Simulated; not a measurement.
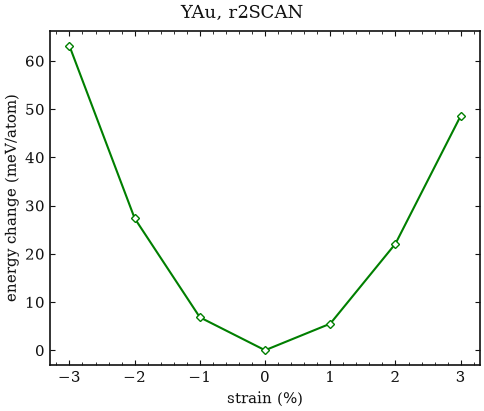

Plotted: energy change against strain for YAu, space group Pm-3m (No. 221).

Cell as given: a = 3.585 Å, b = 3.585 Å, c = 3.585 Å, α = 90.00°, β = 90.00°, γ = 90.00°; 2 atoms.

Method: energy, stress and cell of a relaxed crystal along a series of strains, atoms and what the cell freedom names relaxed within the symmetry; plane waves with PAW datasets, Γ-centred k mesh; energies extrapolated to zero smearing. Level: r2SCAN, no spin polarisation.

```csv
setting,value
wave cutoff,500 eV
k mesh,14×14×14
occupations,Gaussian
smearing width,0.1 eV
strain kind,isotropic
cell freedom,"cell held, all vectors scaled"
```

The numbers behind the figure:

```json
{"strain (%)": "-3", "energy change (meV/atom)": "63.10"}
{"strain (%)": "-2", "energy change (meV/atom)": "27.36"}
{"strain (%)": "-1", "energy change (meV/atom)": "6.83"}
{"strain (%)": "0", "energy change (meV/atom)": "0.00"}
{"strain (%)": "1", "energy change (meV/atom)": "5.51"}
{"strain (%)": "2", "energy change (meV/atom)": "22.09"}
{"strain (%)": "3", "energy change (meV/atom)": "48.59"}
```

Cost: 7 timed runs behind this (r2SCAN single point; inputs of 2 atoms) took 11 to 13 s of wall time each (median 12 s), on one thread of Arm Neoverse V2. Launch command: `dft run input.yaml --threads 1 --pin off --max-ram 2560MiB --backend cpu --events-out ev --progress --plain --runs-dir out`. The hosts were shared with other jobs. The program was a development build.
